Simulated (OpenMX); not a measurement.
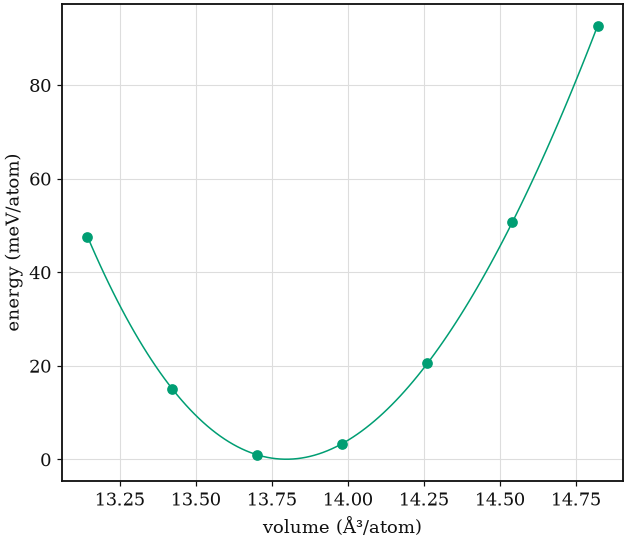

The figure shows the energy against volume.

How it was computed, with OpenMX 3.8.5: DFT in numerical atomic orbitals with pseudopotentials, no spin polarisation; energies at scaled volumes of the given cell, shape and fractions fixed, counted from the fit's minimum, third-order Birch-Murnaghan fit. Level: LDA.

For which of these solids was it computed?
A. GaP, F-43m (No. 216)
B. Os, P6_3/mmc (No. 194)
C. SiO₂, P4_32_12 (No. 96)

Answer. B, Os: energy from 0.91 meV/atom to 92.62 meV/atom, V0 13.8 Å³/atom, B0 448 GPa. The others give: SiO₂, energy from 0.46 meV/atom to 43.46 meV/atom, V0 14.41 Å³/atom, B0 168 GPa; GaP, energy from 0.27 meV/atom to 27.20 meV/atom, V0 19.94 Å³/atom, B0 85.9 GPa.

For GaP, limits of the calculation: few d functions beyond semicore.

For Os, limits of the calculation: the atomic fractions, and in a volume scan the shape, are frozen while scaling, which makes layered, chain and framework solids too stiff.

For SiO₂, limits of the calculation: the atomic fractions, and in a volume scan the shape, are frozen while scaling, which makes layered, chain and framework solids too stiff.

Timing: 21 of the runs behind this (LDA single point; inputs of 2 to 12 atoms) needed 74 s to 6.7 min of wall time each (median 4.7 min), on one thread of Arm Neoverse V2 or Intel Xeon Platinum 8488C (Sapphire Rapids). Launch command of the longest: `openmx Os.dat -nt 1 > Os.std`. The hosts were shared with other jobs.
